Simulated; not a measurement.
**Ge (slab): density, localisation and related maps**

Input file:

```
crystal:
  lattice:
    - [8.0601468051, 0.0, 0.0]
    - [0.0, 5.6993844632, 0.0]
    - [0.0, 0.0, 22.0451101038]
  atoms:
    - { symbol: Ge, position: [0.25, 0.0, 0.3628922678] }
    - { symbol: Ge, position: [0.75, 0.0, 0.3628922678] }
    - { symbol: Ge, position: [0.5, 0.25, 0.3628922678] }
    - { symbol: Ge, position: [0.0, 0.25, 0.3628922678] }
    - { symbol: Ge, position: [0.5, 0.5, 0.4542974226] }
    - { symbol: Ge, position: [0.0, 0.5, 0.4542974226] }
    - { symbol: Ge, position: [0.75, 0.75, 0.4542974226] }
    - { symbol: Ge, position: [0.25, 0.75, 0.4542974226] }
    - { symbol: Ge, position: [0.75, 0.0, 0.5457025774] }
    - { symbol: Ge, position: [0.25, 0.0, 0.5457025774] }
    - { symbol: Ge, position: [0.0, 0.25, 0.5457025774] }
    - { symbol: Ge, position: [0.5, 0.25, 0.5457025774] }
    - { symbol: Ge, position: [0.0, 0.5, 0.6371077322] }
    - { symbol: Ge, position: [0.5, 0.5, 0.6371077322] }
    - { symbol: Ge, position: [0.25, 0.75, 0.6371077322] }
    - { symbol: Ge, position: [0.75, 0.75, 0.6371077322] }
basis:
  ecutwfc: 420
kpoints:
  mp_grid: { grid: [3, 4, 1] }
hamiltonian:
  xc: pbe
  dispersion: d3bj
scf:
  occupations: { method: gaussian, width: 0.1 }
output:
  forces: true
  eigenvalues: true
  write_density: true
  write_potential: true
  elf: true
  volumetric_format: npy
relax:
  adjacent_minimum: "off"
  f_tol: 0.03
  max_steps: 70
  constraints: [{ sites: [0, 1, 2, 3, 4, 5, 6, 7] }]
efield:
  axis: 3
  dipole_correction: true
  ramp_width: 0.04
```

Launched as:

```sh
dft run input.yaml --threads 4 --pin off --max-ram 12288MiB --backend cpu --events-out ev --progress --plain --runs-dir out
```

The fields are those of the relaxed geometry.

Computed with DFT PBE+D3(BJ), scalar-relativistic, plane waves, PAW.

In a PAW calculation such maps are meaningful between the atoms, not at the nuclei.

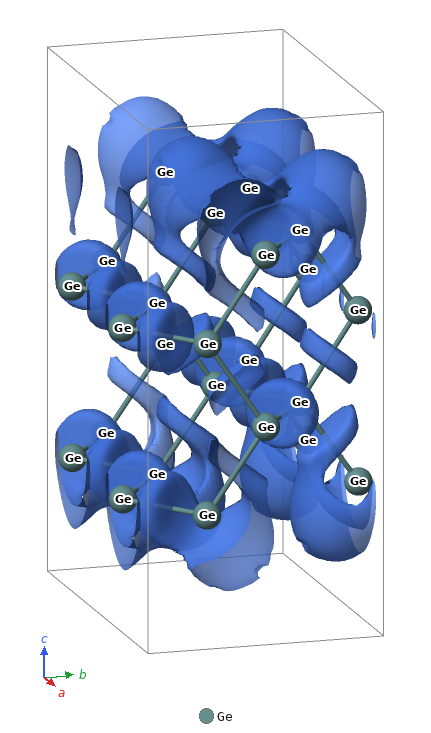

Figure 1. Isosurface of the ELF at 0.55 (blue), seen slightly off an axis. Only the valence region is drawn (cores and ρ < 0.01 e/Å³ removed). Sticks mark near contacts.

**What do the ELF domains correspond to?**

The surface consists of twelve regions between bonded Ge–Ge atoms and channels that run through the cell in one direction, counted in one cell of 16 atoms. Counts are for one cell; the picture repeats the cell along the surface.


Ge–Ge (2.47 Å): the ELF peaks at about 0.70 between the atoms. Ge–Ge (2.52 Å): the ELF peaks at about 0.70 between the atoms.

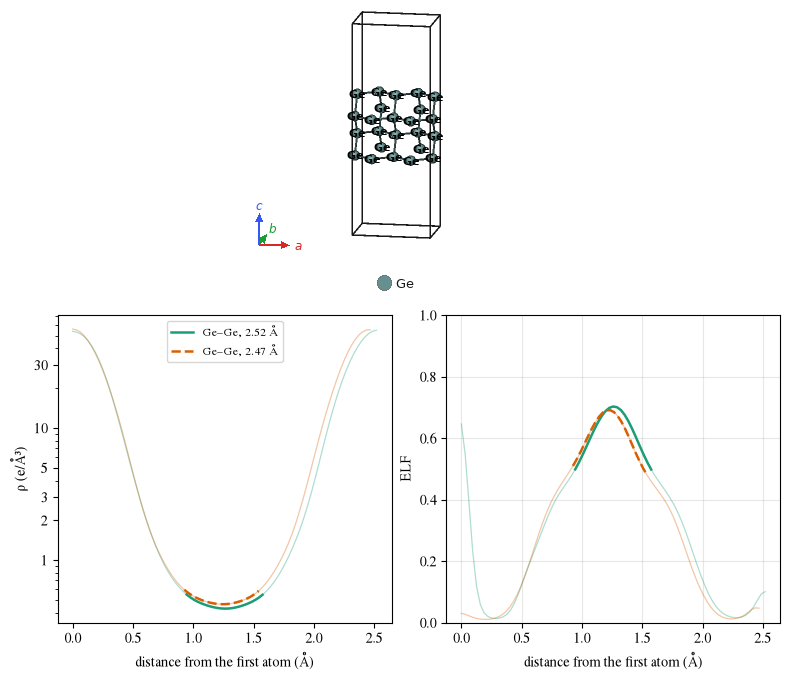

Figure 2. Valence electron density and ELF along straight lines between neighbouring atoms. Thin, pale parts lie inside the atomic spheres. The structure is drawn too.

**What can be read from the curves?**

Ge–Ge (2.52 Å): ρ is about 0.43 e/Å³ halfway; the ELF peaks at about 0.70 between the atoms.
Ge–Ge (2.47 Å): ρ at the midpoint is about 0.46 e/Å³; the ELF peaks at about 0.70 between the atoms.

**Does the calculation give a band gap?**

It has no gap at the Fermi level at this level of theory.

Time and hardware: a run of the PBE+D3(BJ) relaxation behind this (16 atoms in its input) took 69 s of wall time on 4 threads of Arm Neoverse V1, with a peak memory of 2.7 GiB. The host was shared, and the program was a development build.
